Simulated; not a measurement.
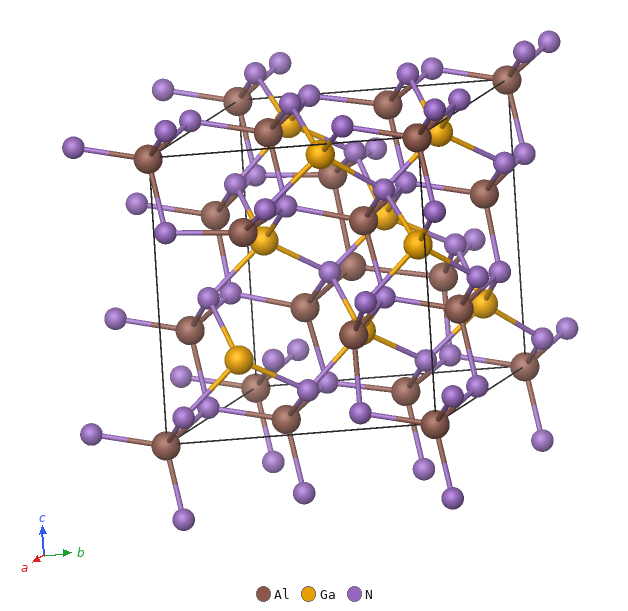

The figure gives a ball-and-stick picture of the atoms, viewed slightly off an axis. Atoms at the boundary of the simulation cell (the box) are drawn once for each face, edge or corner they touch. A few atoms beyond the faces are included.

Describe the arrangement of the atoms.

- The solid is Al10Ga9N17.
- Space group R3m (No. 160), lattice rhombohedral (trigonal R).
- It has 36 atoms to the cell (10 Al, 9 Ga, 17 N).
- The bonds build a three-dimensional framework.

It derives from a structure listed in the Materials Project, repeated into a supercell with a point defect put in. The atoms were relaxed in a fixed cell with DFT PBE, scalar-relativistic, plane waves, PAW.

Run time: the PBE relaxation behind this (36 atoms in its input) took 2.4 min of wall time on 4 threads of Arm Neoverse N1, with a peak memory of 1.6 GiB. The host was shared, so the time is rough. The program was a development build.
